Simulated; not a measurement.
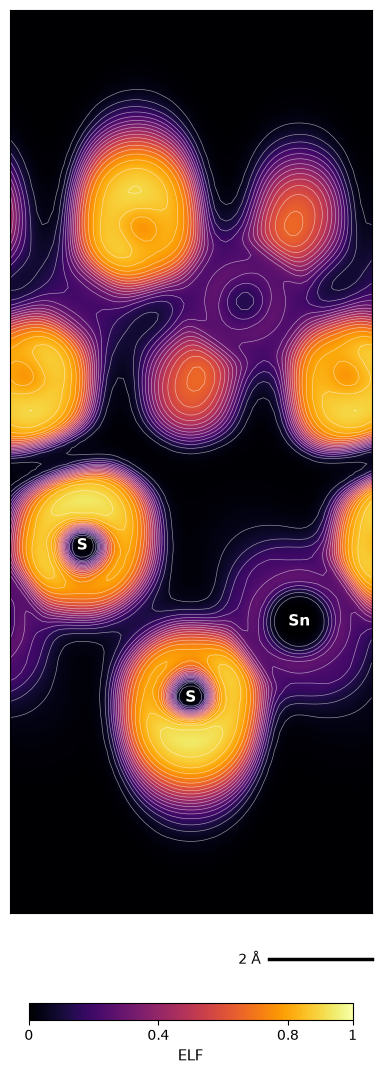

Figure. SnS$_{2}$ (slab). ELF on the (110) plane of the calculation cell, a cut from vacuum to vacuum.

Method: DFT PBE+D3(BJ), scalar-relativistic, plane waves, PAW.

Core electrons are frozen (PAW), and the valence fields are smoothed inside the atomic spheres.

The calculation's input:

```
crystal:
  lattice:
    - [3.6646491387, 0.0, 0.0]
    - [-1.8323245694, 3.1736792501, 0.0]
    - [0.0, 0.0, 23.4365428996]
  atoms:
    - { symbol: S, position: [0.0, 0.0, 0.1920078409] }
    - { symbol: Sn, position: [0.3333333333, 0.6666666667, 0.2553227792] }
    - { symbol: S, position: [0.6666666667, 0.3333333333, 0.3185913956] }
    - { symbol: S, position: [0.6666666667, 0.6666666667, 0.4744374683] }
    - { symbol: Sn, position: [0.3333333333, 0.0, 0.5377061334] }
    - { symbol: S, position: [0.0, 0.3333333333, 0.6010250398] }
basis:
  ecutwfc: 420
kpoints:
  mp_grid: { grid: [9, 9, 1] }
hamiltonian:
  xc: pbe
  dispersion: d3bj
scf:
  occupations: { method: gaussian, width: 0.05 }
output:
  forces: true
  eigenvalues: true
  write_density: true
  write_potential: true
  elf: true
  volumetric_format: npy
relax:
  adjacent_minimum: "off"
  f_tol: 0.003
  max_steps: 20
  constraints: [{ site: 0 }, { sites: [1, 2, 3, 4, 5], fix: xy }]
efield:
  axis: 3
  dipole_correction: true
  ramp_width: 0.04
```

Launched as:

```sh
dft run input.yaml --threads 4 --pin off --max-ram 12288MiB --backend cpu --events-out ev --progress --plain --runs-dir out
```

The fields are those of the relaxed geometry.

> Interpret the plot.

The plane passes through S and Sn nuclei. Atoms just off the plane (S, 0.6 Å away and Sn, 0.6 Å away) can leave unmarked features too. Sn–S (2.58 Å): the ELF peaks at about 0.85 in the valence shell of S, 0.8 Å from its nucleus, and is about 0.55 at the midpoint. The ELF also peaks beside S, away from the bonds: lone-pair regions.

> Does the calculation give a band gap?

It is gapped, with a Kohn–Sham gap of 1.5 eV on the k-point mesh, an upper bound to the gap of this method.

Run time: the PBE+D3(BJ) relaxation behind this (6 atoms in its input) needed 96 s of wall time on 4 threads of Arm Neoverse N1, with a peak memory of 0.73 GiB. The host was shared, so the time is rough. The program was a development build.
